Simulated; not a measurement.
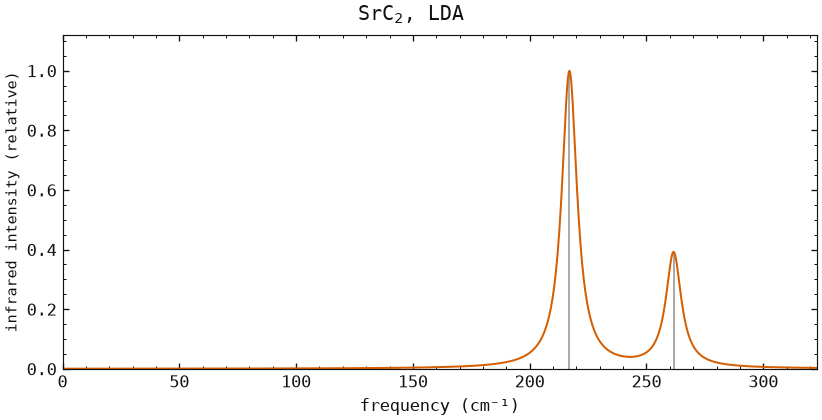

Plotted: infrared spectrum of the zone-centre phonons for SrC₂, space group I4/mmm (No. 139). Lines are broadened by Lorentzians of 8 cm⁻¹ full width; the spectrum is scaled to its strongest line. These are zero-field (TO) frequencies; inactive modes don't show.

Starting cell:
```
Sr C
1.0
    -1.97999    1.97999    3.32755
     1.97999   -1.97999    3.32755
     1.97999    1.97999   -3.32755
Sr C
1 2
Direct
  0.00000 0.00000 0.00000
  0.40603 0.40603 0.00000
  0.59397 0.59397 0.00000
```

Computed with an electronic-structure code: infrared-active and silent optical phonons at the zone centre of an insulator with atoms at rest in the given cell, intensity summed over the level, zero macroscopic field, imaginary frequencies are negative; PAW. Level: LDA, no spin polarisation.

```json
{"setting": "wave cutoff", "value": "420 eV"}
{"setting": "k mesh", "value": "10×10×10"}
{"setting": "occupations", "value": "fixed"}
{"setting": "volume relative to the relaxed cell", "value": "0.98"}
```

This calculation gives: strongest infrared line 217.0 cm⁻¹ and highest clear line 261.6 cm⁻¹.

Now the cell is expanded by 4.1 % in volume, to 18.10 Å³/atom. What happens?

The strongest infrared line falls from 217.0 to 196.6 cm⁻¹ (−9.4 %) and the highest clear line falls from 261.6 to 246.2 cm⁻¹ (−5.9 %). The shift of the strongest infrared line amounts to a Grüneisen parameter of 2.47.

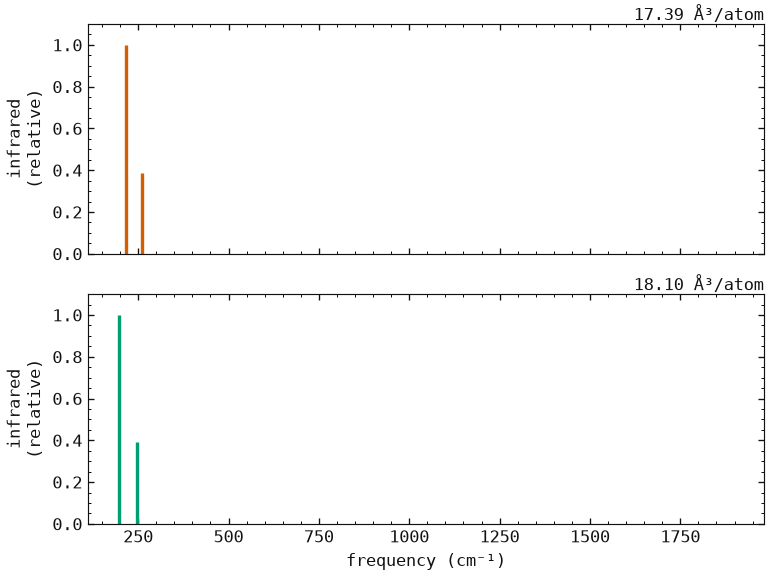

The two results together.

Of two timed runs behind this (LDA phonon), the shorter took 2.2 min of wall time and the longer 2.3 min, on one thread of Intel Xeon Platinum 8488C (Sapphire Rapids). Launch command: `dft run input.yaml --threads 1 --pin off --max-ram 3072MiB --backend cpu --events-out ev --progress --plain --runs-dir out`. The hosts were shared, so the times are rough. The program was a development build.
